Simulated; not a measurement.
# Zn$_{3}$Te$_{3}$Cl$_{2}$: geometry relaxation (part 1 of 3)

System: Zn$_{3}$Te$_{3}$Cl$_{2}$ (slab, 8 atoms in the cell).
Method: DFT PBE, scalar-relativistic, plane waves, PAW, no spin polarisation.

The structure derives from an entry of the Crystallography Open Database. The input holds or restrains some coordinates. Forces given for the steps count only the free coordinates. It belongs to a series of runs on one base structure; here: Cl2 put at a hollow Te-Te-Te site.

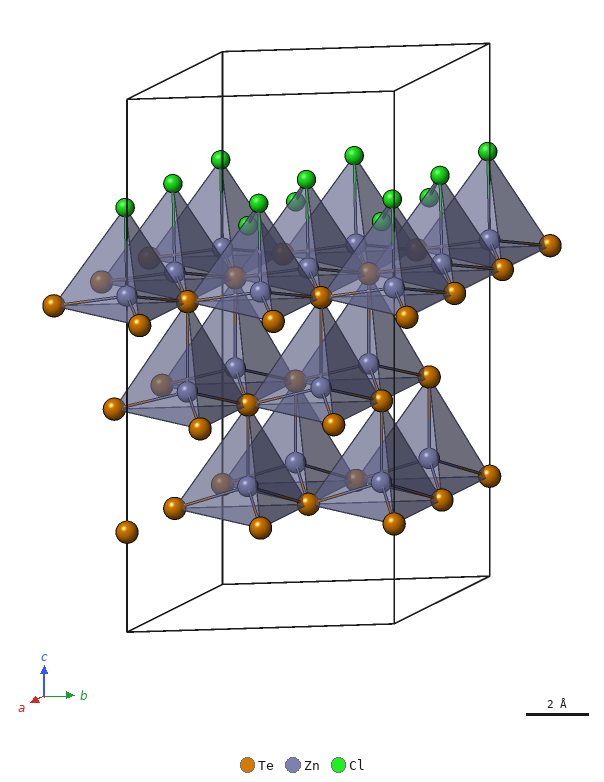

Fig. 1: The starting structure (polyhedral view of the 2 × 2 repeat of the cell, with the vacuum cut short, seen slightly off an axis; polyhedra are completed across the faces of the cell). An atom can appear more than once, as a periodic image.

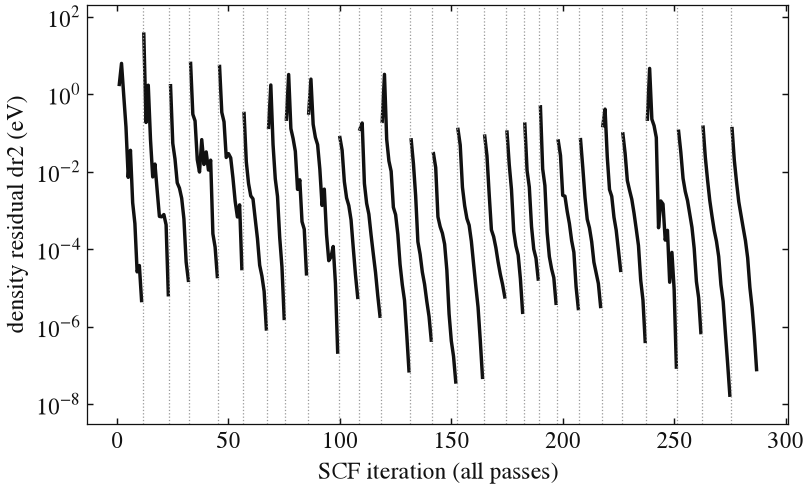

Fig. 2: Convergence of the self-consistent field: density residual dr2 against the SCF iteration. The dotted lines part the SCF passes of the relaxation: geometry steps, rejected trials and re-solves on a re-selected basis. The 27 passes take 7 to 14 iterations each, 287 in all.

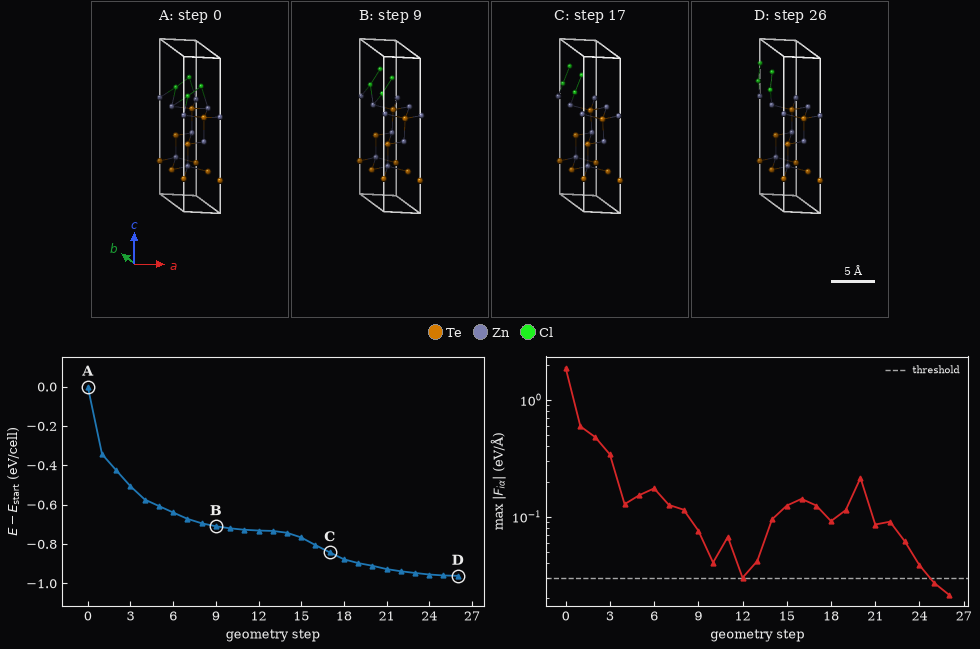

Fig. 3: Frames of the restrained relaxation (ball-and-stick view of the 1 × 2 repeat of the cell, with the vacuum cut short, seen slightly off an axis) above the curves, on which the letters mark them (the first geometry is step 0 here and step 1 in the log).

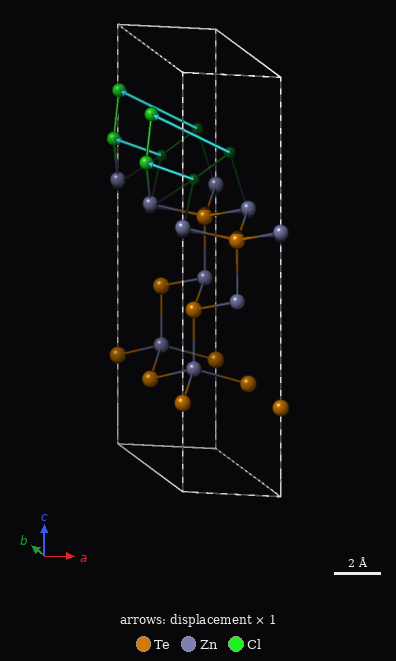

Fig. 4: Start (faint) and end (solid) with the displacements as teal arrows, at true length (ball-and-stick view of the 1 × 2 repeat of the cell, with the vacuum cut short, seen slightly off an axis). Over 26 geometry steps the energy falls by 0.961 eV per cell of the calculation. The largest force component goes from 1.9 to 0.021 eV/Å. Cl8 moves most: 3.89 Å. Largest moves by element: Cl 3.89 Å, Zn 0.19 Å, Te 0.14 Å. The cell doesn't change. Distances before and after: Zn6–Cl8 2.872 → 5.909 Å, Zn6–Cl7 3.042 → 4.104 Å, Cl7–Cl8 1.998 → 2.216 Å, Zn4–Te5 2.964 → 2.786 Å. New bonds form: Zn6–Cl7 (3.04 → 2.34 Å). Among the angles that change: Te5–Zn6–Cl7 72.6° → 118.0°, Te5–Zn6–Cl7 157.1° → 118.7°, Te5–Zn6–Cl7 72.6° → 81.7°. (Atoms are counted from 1 in the order of the input.)

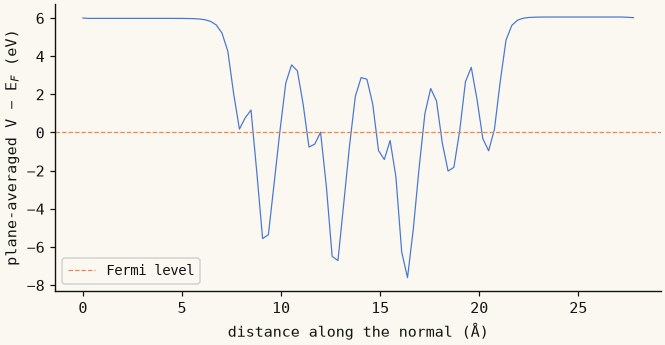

Fig. 5: Plane average of the electrostatic potential energy of an electron across the cell, from the Fermi level. The vacuum level lies 6.05 eV above the Fermi level on the upper side and 5.98 eV on the lower.

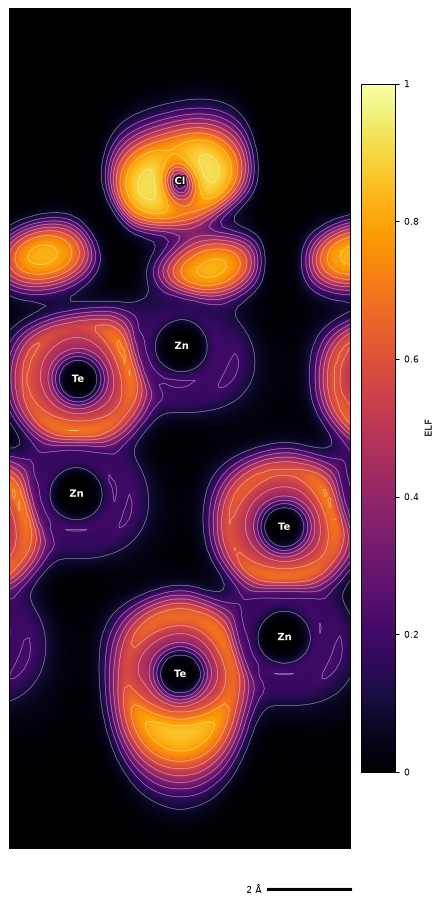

Fig. 6: ELF on the (110) plane of the calculation cell, a cut from vacuum to vacuum. Zn–Te (2.63 Å): the ELF peaks at about 0.70 between the atoms. Zn–Te (2.68 Å): the ELF is about 0.60 at the midpoint. Zn–Te (2.79 Å): the ELF is about 0.60 at the midpoint. Core electrons are frozen (PAW), so the fields are smoothed inside the atomic spheres.

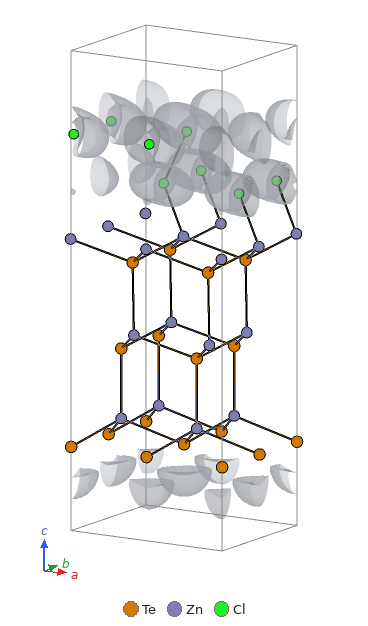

Fig. 7: Isosurface of the ELF at 0.75 (grey), seen slightly off an axis. Only the valence region is drawn (cores and ρ < 0.01 e/Å³ removed). Sticks mark near contacts. Along the contacts the grid gives the following. Cl–Cl (2.22 Å): the ELF peaks at about 0.75 between the atoms, as expected for localised, shared-pair bonding. Zn–Cl (2.34 Å): the ELF is about 0.45 at the midpoint; no shared pair; the contact is polar.

The input and output of the run follow.

### The input
```yaml
crystal:
  lattice:
    - [4.3703742229, 0.0, 0.0]
    - [-2.1851871114, 3.784855101, 0.0]
    - [0.0, 0.0, 28.0788901233]
  atoms:
    - { symbol: Te, position: [0.0, 0.0, 0.3027185178] }
    - { symbol: Zn, position: [0.3333333333, 0.6666666667, 0.3344896775] }
    - { symbol: Te, position: [0.3333333333, 0.6666666667, 0.4298031566] }
    - { symbol: Zn, position: [0.6666666667, 0.3333333333, 0.4561132968] }
    - { symbol: Te, position: [0.6666666667, 0.3333333333, 0.5616883426] }
    - { symbol: Zn, position: [0.0, 0.0, 0.5792390823] }
    - { symbol: Cl, position: [0.3333333333, 0.6666666667, 0.6397827858] }
    - { symbol: Cl, position: [0.782065849, 0.9079708733, 0.6771774263] }
basis:
  ecutwfc: 420
kpoints:
  mp_grid: { grid: [6, 6, 1] }
hamiltonian:
  xc: pbe
scf:
  occupations: { method: gaussian, width: 0.05 }
output:
  forces: true
  eigenvalues: true
  write_density: true
  write_potential: true
  elf: true
  volumetric_format: npy
relax:
  adjacent_minimum: "off"
  f_tol: 0.03
  max_steps: 70
  constraints: [{ sites: [0, 1, 2] }]
efield:
  axis: 3
  dipole_correction: true
  ramp_width: 0.04
```

Run as:
```bash
dft run input.yaml --threads 4 --pin off --max-ram 10240MiB --backend cpu --events-out ev --progress --plain --runs-dir out
```

### Output
```
Engine: dft, aarch64-unknown-linux-gnu
Pseudopotentials: kind: paw
Pseudopotential: Te, paw, valence charge 16, recommended cutoff 420 eV (normal), Te.paw
Pseudopotential: Zn, paw, valence charge 12, recommended cutoff 420 eV (normal), Zn.paw
Pseudopotential: Cl, paw, valence charge 7, recommended cutoff 420 eV (normal), Cl.paw
Functional definition: PBE
  parameter kappa = 0.804
  parameter beta = 0.06672455060314922
  exchange = pbe_x(kappa = kappa, mu = beta*pi^2/3)
  correlation = pbe_c(beta = beta)
Crystal: 8 atoms, lattice volume = 464.459 Å³
Basis set: ecut = 420 eV, 9135 PW (Γ), exchange–correlation on 60×60×384 points (8 copies of the dense FFT grid, shifted against one another)
Bands: 59, of which v1, the nominal top of the filled ones, is band 49 counted from 1 (48 counted from 0)
Symmetry: 1 space group operations
Space group: P1 (ITA 1), of the structure as read, at distance tolerance 7.7e-5 Å
k-points: 20 of 36 (time reversal used)
Non-local potential: Te, projectors of the file, l = 0: 2, l = 1: 2, l = 2: 2, l = 3: 2
Non-local potential: Zn, projectors of the file, l = 0: 2, l = 1: 2, l = 2: 3, l = 3: 1
Non-local potential: Cl, projectors of the file, l = 0: 2, l = 1: 2, l = 2: 2
PAW form: soft (Blöchl's): semilocal exchange-correlation on the pseudo side does not see the compensation charge
PAW one-centre angular grid: Te, 590 points (default); XC on 64 Gauss nodes
PAW one-centre angular grid: Zn, 590 points (default); XC on 64 Gauss nodes
PAW one-centre angular grid: Cl, 110 points (default); XC on 64 Gauss nodes
Initial density: superposition of atomic densities (neutral atoms: chi_scale 0, normalization atom), corrected by the library's trained network
Initial wavefunctions: pseudopotential atomic-orbital guess
Functional: x = pbe(κ = 0.804, μ = 0.2195149727645171), c = pbe(β = 0.06672455060314922)
SCF iter   1: F=—  HF=-33057.199333 eV  |F-HF|=—  |Δ(HF+E_count)|=         —  Δρ=3.52e-3  dr2=1.78e0  ethr=1.77e-3  p=0.051 e·Å  D=1.98e-2 V/Å  ΔV_dip=-0.56 eV  dr2_dipole=1.16e0  V_vac-E_F(+/−)=4.88/5.44 eV  ⟨swp⟩=12.9  Hψ=6218  notcnv=0  defer=36
efield: sawtooth ramp at fractional position 0.9699 (placed from the atoms, in the widest stretch of the axis that holds none; the zero of the levels goes with the place), width 0.0400; the density the first Hamiltonian is built on has a dipole p = 0.051 e·Å; the dipole correction subtracts the counter field D = 1.98e-2 V/Å, which shifts the + side's vacuum level by -0.56 eV against the − side's; the planar-averaged density in the ramp window peaks in size at 8.9e-6 e/Å³
preconditioner: auto → LDOS  [insulator: Δε(μ)=0.140 eV  Ē_g=10.135 eV  σ=0.050 eV  W_gap=0.95  n_scr=84 (ndim 8)  ℏωp=14.2 eV  f_vac=0.529  D(μ)=0.25/eV (n_scr^D=2)  ε∞_Penn≈3.0  β→1.0]
SCF iter   2: F=—  HF=-33057.219176 eV  |F-HF|=—  |Δ(HF+E_count)|=   1.98e-2  Δρ=7.14e-3  dr2=6.21e0  ethr=1.77e-3  p=0.198 e·Å  D=7.70e-2 V/Å  ΔV_dip=-2.16 eV  dr2_dipole=3.83e0  V_vac-E_F(+/−)=4.21/6.37 eV  ⟨swp⟩=2.1  Hψ=1422  notcnv=0  defer=90  recentre
SCF iter   3: F=—  HF=-33057.145958 eV  |F-HF|=—  |Δ(HF+E_count)|=   7.32e-2  Δρ=2.59e-3  dr2=9.14e-1  ethr=1.77e-3  p=0.090 e·Å  D=3.50e-2 V/Å  ΔV_dip=-0.98 eV  dr2_dipole=5.90e-1  V_vac-E_F(+/−)=4.63/5.61 eV  ⟨swp⟩=1.2  Hψ=1366  notcnv=0  defer=45
SCF iter   4: F=—  HF=-33057.107320 eV  |F-HF|=—  |Δ(HF+E_count)|=   3.86e-2  Δρ=1.19e-3  dr2=1.42e-1  ethr=9.33e-4  p=0.141 e·Å  D=5.50e-2 V/Å  ΔV_dip=-1.54 eV  dr2_dipole=8.56e-2  V_vac-E_F(+/−)=4.38/5.92 eV  ⟨swp⟩=2.0  Hψ=1147  notcnv=0  defer=67
SCF iter   5: F=—  HF=-33057.103389 eV  |F-HF|=—  |Δ(HF+E_count)|=   3.93e-3  Δρ=3.38e-4  dr2=7.13e-3  ethr=1.45e-4  p=0.150 e·Å  D=5.83e-2 V/Å  ΔV_dip=-1.64 eV  dr2_dipole=4.31e-3  V_vac-E_F(+/−)=4.35/5.99 eV  ⟨swp⟩=1.3  Hψ=1362  notcnv=0  defer=77
SCF iter   6: F=—  HF=-33057.103926 eV  |F-HF|=—  |Δ(HF+E_count)|=   5.37e-4  Δρ=5.54e-4  dr2=3.55e-2  ethr=7.27e-6  p=0.154 e·Å  D=6.00e-2 V/Å  ΔV_dip=-1.69 eV  dr2_dipole=2.12e-2  V_vac-E_F(+/−)=4.33/6.02 eV  ⟨swp⟩=1.6  Hψ=1123  notcnv=0  defer=77
SCF iter   7: F=—  HF=-33057.103534 eV  |F-HF|=—  |Δ(HF+E_count)|=   3.91e-4  Δρ=1.68e-4  dr2=1.58e-3  ethr=7.27e-6  p=0.151 e·Å  D=5.90e-2 V/Å  ΔV_dip=-1.66 eV  dr2_dipole=8.66e-4  V_vac-E_F(+/−)=4.35/6.00 eV  ⟨swp⟩=1.0  Hψ=1107  notcnv=0  defer=77
SCF iter   8: F=—  HF=-33057.103506 eV  |F-HF|=—  |Δ(HF+E_count)|=   2.86e-5  Δρ=7.89e-5  dr2=4.58e-4  ethr=1.61e-6  p=0.151 e·Å  D=5.90e-2 V/Å  ΔV_dip=-1.66 eV  dr2_dipole=2.56e-4  V_vac-E_F(+/−)=4.35/6.00 eV  ⟨swp⟩=1.0  Hψ=1103  notcnv=0  defer=77
SCF iter   9: F=—  HF=-33057.103503 eV  |F-HF|=—  |Δ(HF+E_count)|=   3.20e-6  Δρ=2.99e-5  dr2=2.59e-5  ethr=4.68e-7  p=0.152 e·Å  D=5.91e-2 V/Å  ΔV_dip=-1.66 eV  dr2_dipole=1.42e-5  V_vac-E_F(+/−)=4.35/6.01 eV  ⟨swp⟩=1.1  Hψ=1107  notcnv=0  defer=77
SCF iter  10: F=—  HF=-33057.103502 eV  |F-HF|=—  |Δ(HF+E_count)|=   6.21e-7  Δρ=2.12e-5  dr2=3.78e-5  ethr=2.30e-8  p=0.152 e·Å  D=5.91e-2 V/Å  ΔV_dip=-1.66 eV  dr2_dipole=2.25e-5  V_vac-E_F(+/−)=4.35/6.01 eV  ⟨swp⟩=23.1  Hψ=12082  notcnv=0
SCF iter  11: F=-33057.103494 eV  HF=-33057.103502 eV  |F-HF|=7.17e-6  |Δ(HF+E_count)|=   4.26e-7  Δρ=9.47e-6  dr2=4.71e-6  ethr=2.30e-8  p=0.152 e·Å  D=5.91e-2 V/Å  ΔV_dip=-1.66 eV  dr2_dipole=2.83e-6  V_vac-E_F(+/−)=4.35/6.01 eV  ⟨swp⟩=11.9  Hψ=9265  notcnv=0
SCF 1 converged in 11 iterations: F = -33057.103494 eV  dr2 = 4.71e-6
  greatest PAW one-centre occupation: 0.998 electrons in one spin orbital (limit 2), on the Te atom at site 4 (counted from 0), in its partial waves of l = 2
relax step   1: F+E_penalty+E_count = -33057.10349443 eV  Δ(F+E_penalty+E_count) = +0.000e0 eV  max|allowed force component| = 1.887e0 eV/Å  Δτ_max = 0.0000 Å  (11 SCF iters, dr2 threshold 2.25e-5 eV, accepted)
Initial density: handed on by an earlier stage of this run
Initial wavefunctions: those handed on with the density
SCF iter   1: F=—  HF=-33057.712134 eV  |F-HF|=—  |Δ(HF+E_count)|=         —  Δρ=1.98e-2  dr2=3.54e1  ethr=3.10e-3  p=0.152 e·Å  D=5.91e-2 V/Å  ΔV_dip=-1.66 eV  dr2_dipole=2.24e1  V_vac-E_F(+/−)=4.67/6.33 eV  ⟨swp⟩=5.5  Hψ=3361  notcnv=0  defer=13
efield: sawtooth ramp at fractional position 0.9699 (handed on by an earlier solve), width 0.0400; the density the first Hamiltonian is built on has a dipole p = 0.152 e·Å; the dipole correction subtracts the counter field D = 5.91e-2 V/Å, which shifts the + side's vacuum level by -1.66 eV against the − side's; the planar-averaged density in the ramp window peaks in size at 4.6e-6 e/Å³
preconditioner: auto → LDOS  [metal: Δε(μ)=0.004 eV  Ē_g=10.012 eV  σ=0.050 eV  W_gap=0.05  n_scr=84 (ndim 8)  ℏωp=14.2 eV  f_vac=0.525  D(μ)=12.89/eV (n_scr^D=98)  β→1.0]
SCF iter   2: F=—  HF=-33057.473495 eV  |F-HF|=—  |Δ(HF+E_count)|=   2.39e-1  Δρ=4.46e-3  dr2=1.86e-1  ethr=3.10e-3  p=0.111 e·Å  D=4.31e-2 V/Å  ΔV_dip=-1.21 eV  dr2_dipole=1.35e-2  V_vac-E_F(+/−)=4.92/6.13 eV  ⟨swp⟩=1.4  Hψ=1385  notcnv=0  defer=81
SCF iter   3: F=—  HF=-33057.464835 eV  |F-HF|=—  |Δ(HF+E_count)|=   8.66e-3  Δρ=4.76e-3  dr2=1.70e0  ethr=1.90e-4  p=0.100 e·Å  D=3.91e-2 V/Å  ΔV_dip=-1.10 eV  dr2_dipole=1.03e0  V_vac-E_F(+/−)=4.91/6.00 eV  ⟨swp⟩=3.0  Hψ=1979  notcnv=0  defer=89
SCF iter   4: F=—  HF=-33057.451602 eV  |F-HF|=—  |Δ(HF+E_count)|=   1.32e-2  Δρ=1.51e-3  dr2=6.77e-2  ethr=1.90e-4  p=0.099 e·Å  D=3.86e-2 V/Å  ΔV_dip=-1.08 eV  dr2_dipole=2.24e-2  V_vac-E_F(+/−)=4.97/6.05 eV  ⟨swp⟩=2.1  Hψ=1887  notcnv=0  defer=82
SCF iter   5: F=—  HF=-33057.447380 eV  |F-HF|=—  |Δ(HF+E_count)|=   4.22e-3  Δρ=7.59e-4  dr2=7.29e-3  ethr=6.91e-5  p=0.095 e·Å  D=3.71e-2 V/Å  ΔV_dip=-1.04 eV  dr2_dipole=6.47e-4  V_vac-E_F(+/−)=4.97/6.01 eV  ⟨swp⟩=1.1  Hψ=1100  notcnv=0  defer=82
SCF iter   6: F=—  HF=-33057.446790 eV  |F-HF|=—  |Δ(HF+E_count)|=   5.90e-4  Δρ=6.66e-4  dr2=1.57e-2  ethr=7.44e-6  p=0.093 e·Å  D=3.63e-2 V/Å  ΔV_dip=-1.02 eV  dr2_dipole=9.43e-3  V_vac-E_F(+/−)=4.97/5.99 eV  ⟨swp⟩=2.0  Hψ=1697  notcnv=0  defer=82  recentre
SCF iter   7: F=—  HF=-33057.446564 eV  |F-HF|=—  |Δ(HF+E_count)|=   2.25e-4  Δρ=4.05e-4  dr2=3.25e-3  ethr=7.44e-6  p=0.093 e·Å  D=3.62e-2 V/Å  ΔV_dip=-1.02 eV  dr2_dipole=1.59e-3  V_vac-E_F(+/−)=4.98/5.99 eV  ⟨swp⟩=2.0  Hψ=1221  notcnv=0  defer=82
SCF iter   8: F=—  HF=-33057.446423 eV  |F-HF|=—  |Δ(HF+E_count)|=   1.42e-4  Δρ=2.66e-4  dr2=7.00e-4  ethr=3.32e-6  p=0.092 e·Å  D=3.57e-2 V/Å  ΔV_dip=-1.00 eV  dr2_dipole=1.31e-4  V_vac-E_F(+/−)=4.99/5.99 eV  ⟨swp⟩=1.0  Hψ=1143  notcnv=0  defer=82
SCF iter   9: F=—  HF=-33057.446363 eV  |F-HF|=—  |Δ(HF+E_count)|=   5.99e-5  Δρ=2.01e-4  dr2=6.84e-4  ethr=7.14e-7  p=0.091 e·Å  D=3.53e-2 V/Å  ΔV_dip=-0.99 eV  dr2_dipole=2.36e-4  V_vac-E_F(+/−)=4.99/5.98 eV  ⟨swp⟩=2.0  Hψ=1432  notcnv=0  defer=82
SCF iter  10: F=—  HF=-33057.446344 eV  |F-HF|=—  |Δ(HF+E_count)|=   1.82e-5  Δρ=1.60e-4  dr2=7.81e-4  ethr=6.98e-7  p=0.091 e·Å  D=3.53e-2 V/Å  ΔV_dip=-0.99 eV  dr2_dipole=3.70e-4  V_vac-E_F(+/−)=4.99/5.98 eV  ⟨swp⟩=2.0  Hψ=1187  notcnv=0  defer=82
SCF iter  11: F=—  HF=-33057.446318 eV  |F-HF|=—  |Δ(HF+E_count)|=   2.67e-5  Δρ=9.34e-5  dr2=4.26e-4  ethr=6.98e-7  p=0.091 e·Å  D=3.53e-2 V/Å  ΔV_dip=-0.99 eV  dr2_dipole=2.25e-4  V_vac-E_F(+/−)=5.00/5.99 eV  ⟨swp⟩=1.0  Hψ=1098  notcnv=0  defer=82
SCF iter  12: F=-33057.446312 eV  HF=-33057.446316 eV  |F-HF|=3.26e-6  |Δ(HF+E_count)|=   2.09e-6  Δρ=2.19e-5  dr2=6.65e-6  ethr=1.02e-7  p=0.091 e·Å  D=3.53e-2 V/Å  ΔV_dip=-0.99 eV  dr2_dipole=6.85e-8  V_vac-E_F(+/−)=5.00/5.99 eV  ⟨swp⟩=20.1  Hψ=11333  notcnv=0
SCF 2 converged in 12 iterations: F = -33057.446312 eV  dr2 = 6.65e-6
relax step   2: F+E_penalty+E_count = -33057.44631241 eV  Δ(F+E_penalty+E_count) = -3.428e-1 eV  max|allowed force component| = 5.950e-1 eV/Å  Δτ_max = 0.1973 Å  (12 SCF iters, dr2 threshold 1.00e-4 eV, accepted)
[... from here on the SCF iterations and repeated set-up lines of each step are left out, up to the last step ...]
SCF 3 converged in 9 iterations: F = -33057.528514 eV  dr2 = 1.57e-5
```

The PBE relaxation behind this (8 atoms in its input) needed 8.7 min of wall time on 4 threads of Arm Neoverse V1, with a peak memory of 1.1 GiB. The host was shared, and the program was a development build.
